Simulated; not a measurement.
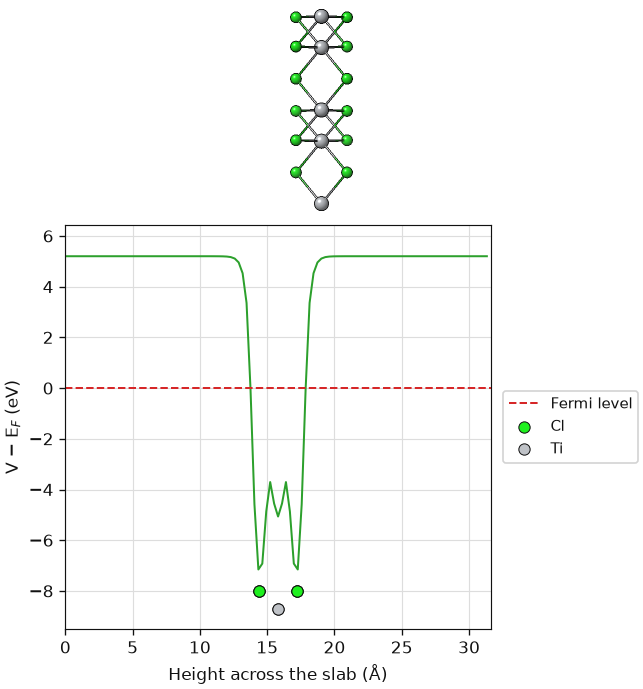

Plane-averaged electrostatic potential energy of an electron across the slab; circles at the bottom mark the heights of the atoms (positions after relaxation). The structure is drawn too.

Calculation on TiCl₃ (slab), 8 atoms in the cell.

Method: DFT PBE+D3(BJ), scalar-relativistic, plane waves, PAW, spin-polarised, 6×6×1 k mesh, 420 eV cutoff, Gaussian smearing of 0.1 eV.

> Read off the work function of each face.

The work function is 5.20 eV, the same on both faces. The two vacuum levels agree, so the slab has no net dipole along its normal.

> How thick are slab and vacuum?

The outermost atoms are 2.8 Å apart, which leaves 28.8 Å of vacuum in a cell 31.6 Å high.

Timing: the PBE+D3(BJ) cell relaxation behind this needed 1.7 min of wall time on 2 threads of Intel Xeon 6975P-C (Granite Rapids). Shared host; development build.
